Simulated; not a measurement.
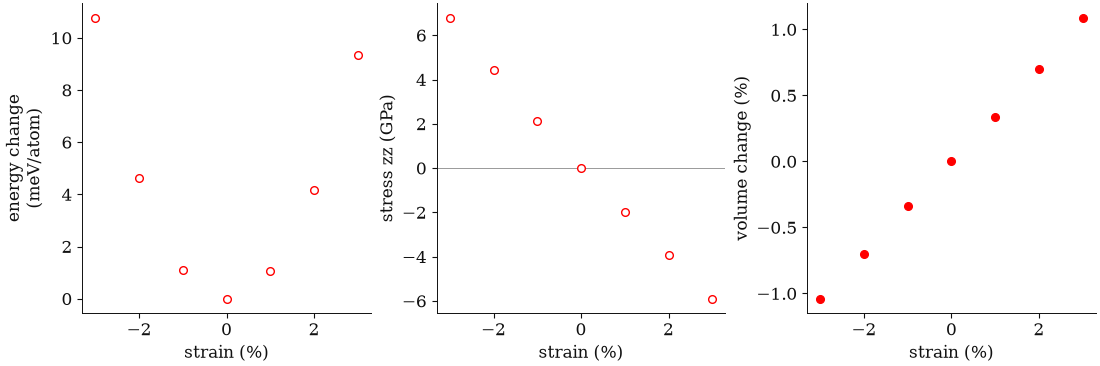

The figure shows the energy change, stress zz and volume change against strain for HfS, space group P-6m2 (No. 187).

Cell as given: a = 3.398 Å, b = 3.398 Å, c = 3.452 Å, α = 90.00°, β = 90.00°, γ = 120.00°; 2 atoms.

Calculation: energy, stress and cell of a relaxed crystal along a series of strains, atoms and what the cell freedom names relaxed within the symmetry; stress is positive in compression; plane waves with PAW datasets, Γ-centred k mesh; energies extrapolated to zero smearing. Level: PBE, no spin polarisation.

| setting | value |
| --- | --- |
| wave cutoff | 420 eV |
| k mesh | 15×15×12 |
| occupations | Gaussian |
| smearing width | 0.1 eV |
| strain kind | uniaxial along c |
| cell freedom | lengths a and b free, angles held |

Is the starting structure at a minimum along this coordinate?

Answer. Yes: the energy rises on both sides of the starting structure, which is therefore a minimum along this path.

Read off the course of the stress zz.

Answer. It falls from 6.80 GPa at strain −3 % to −5.90 GPa at 3 %, and changes sign near 0 %.

Wall time of the runs with 2 atoms in the input: PBE single point, 16 s; PBE cell relaxation (6 runs), 33 to 37 s each. They ran on one thread (processor not recorded). Each time covers all that its run computed. The program was a development build.
